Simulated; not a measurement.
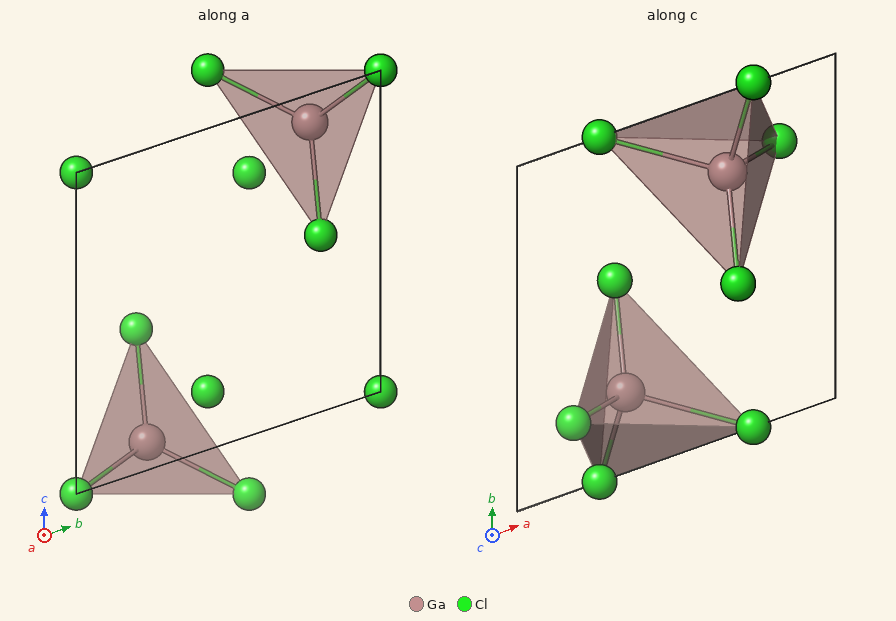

Structure drawing (polyhedral), viewed along the a axis and along the c axis. Thin lines show the simulation cell, with boundary atoms drawn in all their periodic places. A few atoms beyond the faces are included.

Input used:
```yaml
crystal:
  lattice:
    - [6.7468928053, 0.0008132432, 0.0021888709]
    - [3.3716411314, 5.9556774534, 0.0089801073]
    - [3.3694737361, 1.8904151184, 5.6556445418]
  atoms:
    - { symbol: Ga, position: [0.6599207251, 0.7675209439, 0.9126982023] }
    - { symbol: Ga, position: [0.3400792749, 0.2324790561, 0.0873017977] }
    - { symbol: Cl, position: [0.2586135484, 0.9998111214, 0.0001659097] }
    - { symbol: Cl, position: [0.7413864516, 0.0001888786, 0.9998340903] }
    - { symbol: Cl, position: [0.3063304493, 0.5681809898, 0.8188070552] }
    - { symbol: Cl, position: [0.6936695507, 0.4318190102, 0.1811929448] }
    - { symbol: Cl, position: [0.1766600787, 0.1969288159, 0.4501351907] }
    - { symbol: Cl, position: [0.8233399213, 0.8030711841, 0.5498648093] }
kpoints:
  mp_grid: { grid: [6, 6, 6] }
  band_path:
    path:
      - [[0.0, 0.0, 0.0], [-2.022670306166e-20, -6.73896407894e-20, -0.5]]
      - [[1.984283043932e-17, -0.5, -1.122164323012e-16], [0.0, 0.0, 0.0], [-0.5, 3.614142027919e-17, -3.759447178932e-17]]
      - [[-0.5, -0.5, -0.5], [0.0, 0.0, 0.0], [-0.5, -0.5, -1.071577020768e-16]]
      - [[-0.5, 2.592257206482e-17, -0.5], [0.0, 0.0, 0.0], [1.984848715651e-17, -0.5, -0.5]]
    npoints: 10
hamiltonian:
  xc: pbe
scf:
  occupations: { method: fermi_dirac, width: 0.02 }
  n_extra_bands: 6
output:
  forces: true
  stress: true
  eigenvalues: true
```
Run as:
```sh
dft run input.yaml --threads 4 --pin off --max-ram 5529MiB --backend cpu --events-out ev --progress --plain --runs-dir out
```

Calculation details: DFT, PBE, plane waves, PAW; a cutoff energy of 420 eV, k-point mesh 6×6×6, Fermi-Dirac smearing of 0.02 eV, no spin polarisation.

Question: What does the calculation say: metal or gapped?

Answer: An insulator at this level, with a gap of 4.12 eV, indirect, though the smallest direct gap is only 9 meV larger.

Question: What pressure does the calculation give for this cell?

Answer: The computed pressure is 2.3 GPa (compressed: it would expand).

The cell started as a structure listed in the Materials Project. Earlier steps of the study, as a rule a relaxation of our own, may have changed the cell and positions, so they can lie some per cent off the listed ones. It was run through an electronic-structure code as a DFT input.

The PBE band structure behind this (8 atoms in its input) took 19 s (wall time) on 4 threads of Arm Neoverse V1, with a peak memory of 1 GiB. The host was shared, and the program was a development build.
